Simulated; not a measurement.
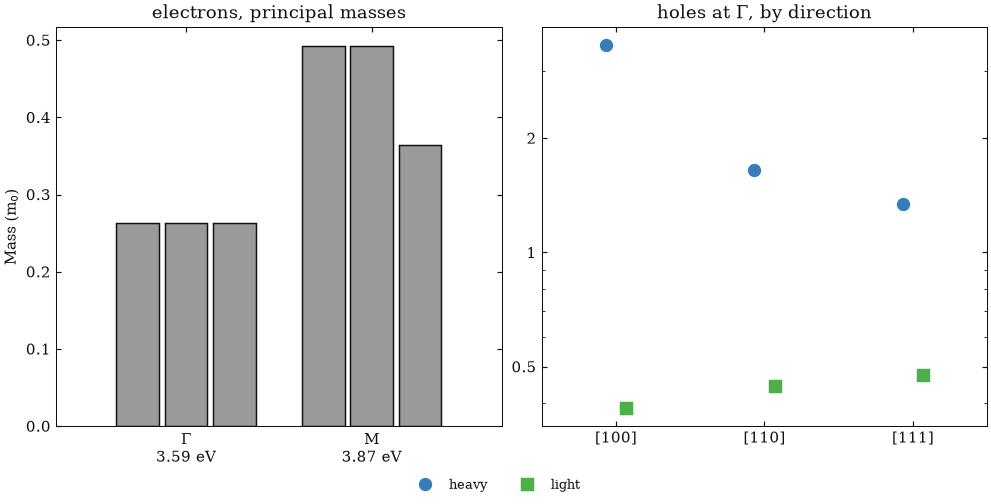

Effective masses at the band extrema of CsCl-type CsI, space group Pm-3m, 2 atoms in the cell, in a cell relaxed beforehand (cubic a = 4.503 Å), in units of the free-electron mass, from finite differences of the levels. Left, the three principal masses of each conduction valley, with its energy above the valence top; right, the masses of the bands that meet at the valence top. Each mass comes from the mean inverse mass of a pair of spin states, which spin-orbit coupling splits away from the extremum where the crystal has no centre of inversion.

Method: PBEsol, all-electron LAPW, spin-orbit coupling, no magnetisation, 6×6×6 k mesh.

Q: What are the masses of the lowest valley?

A: It lies at Γ, 3.59 eV above the valence top, and is isotropic with m* = 0.263.

Q: How do the hole masses depend on direction?

A: Along [100] 3.51 and 0.389; along [110] 1.65 and 0.445; along [111] 1.34 and 0.475. In the Luttinger form that is γ1 = 1.43, γ2 = 0.57 and γ3 = 0.34.

Not shown: a further valence band at Γ, 1.089 eV under the top and another valence maximum at M, 0.135 eV under the top.

| valley | energy (eV) | valleys | m1 | m2 | m3 |
| --- | --- | --- | --- | --- | --- |
| Γ | 3.59 | 1 | 0.263 | 0.263 | 0.263 |
| M | 3.87 | 3 | 0.492 | 0.492 | 0.364 |

LDA, GGA and most meta-GGA functionals understate gaps. An understated gap makes light masses too light.

Timing: a run of the calculation behind this (2 atoms in its input) took 33 s of wall time on one thread of Intel Xeon 6975P-C (Granite Rapids), with a peak memory of 0.46 GiB. The command was `dft run input.yaml --threads 1 --pin off --max-ram 3072MiB --backend cpu --events-out ev --progress --plain --runs-dir out`. The host was shared, and the program was a development build.
